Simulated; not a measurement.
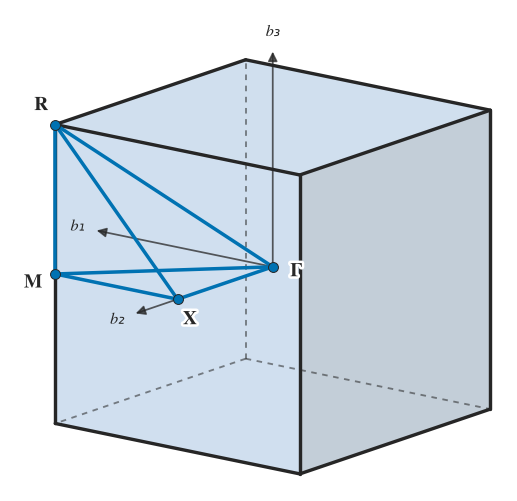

For WO3, the input geometry of an electronic-structure calculation (not necessarily at equilibrium): the first Brillouin zone and its special points. Symmetry computed with spglib at a tolerance of 0.002 Å; standard conventional cell.

Space group Pm-3m, No. 221; a = 3.826 Å, b = 3.826 Å, c = 3.826 Å, α = 90.00°, β = 90.00°, γ = 90.00°.

Labels and path follow the convention of Hinuma et al. (2017), as computed by seekpath; the arrows show the directions of the reciprocal primitive vectors b₁, b₂, b₃, in which coordinates are given; lengths include the factor 2π.

> List the special points with their coordinates and distances from Γ.

```csv
point,k₁,k₂,k₃,length of k (1/Å)
Γ,0,0,0,0.000
R,1/2,1/2,1/2,1.422
M,1/2,1/2,0,1.161
X,0,1/2,0,0.821
```

> What is the zone's volume?

(2π)³ over the primitive cell's volume of 56.01 Å³: 4.43 Å⁻³.

A run of the PBE single point behind this (64 atoms in its input) took 12 s on 4 threads of Arm Neoverse N1, with a peak memory of 1.2 GiB. The host was shared, and the program was a development build.
